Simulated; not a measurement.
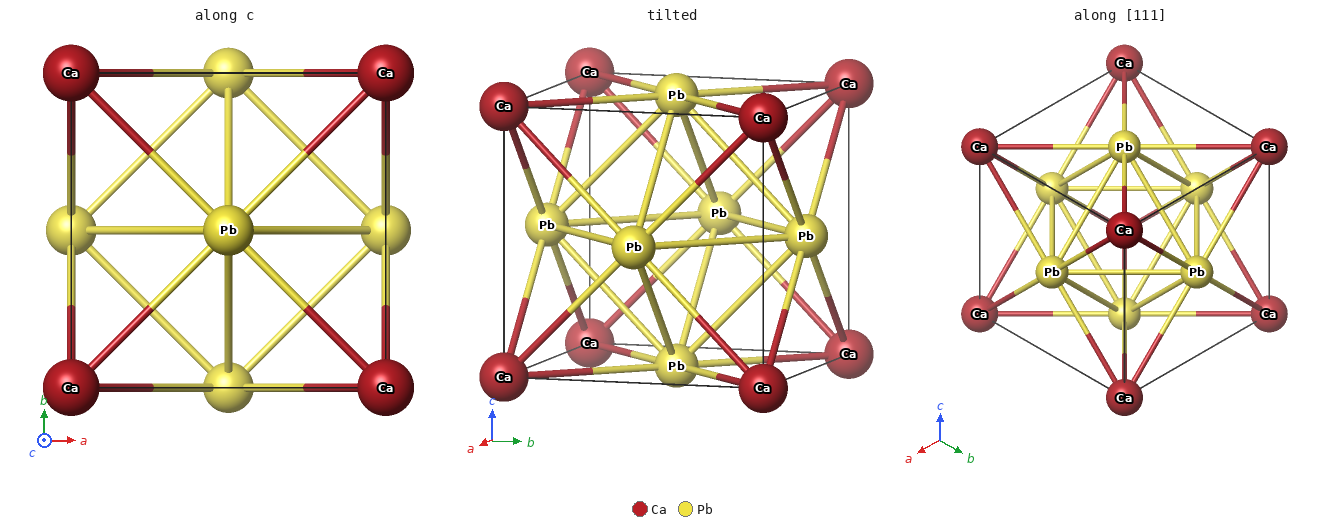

Ball-and-stick drawing of the structure, looking along the c axis, slightly off an axis and along [111]. The edges of the conventional unit cell are marked.

### Work out the formula from the picture.

CaPb3. The cell holds 1 Ca, 3 Pb, counting shared atoms by their share.

### Which Bravais lattice does it have?

Primitive cubic.

### Determine the space group.

Pm-3m (No. 221), with Ca on 1a and Pb on 3c.

### Structure type?

Cu₃Au (L1₂) type.

### Describe the connectivity.

The bonds build a three-dimensional framework.

The cell started as a structure as deposited in the Crystallography Open Database. Earlier steps of the study may have refined or changed the cell and positions. It was set up as input for a calculation with the program.

Cost: the PBE single point behind this (4 atoms in its input) lasted 0.05 s of wall time on one thread (processor not recorded). The program was a development build.
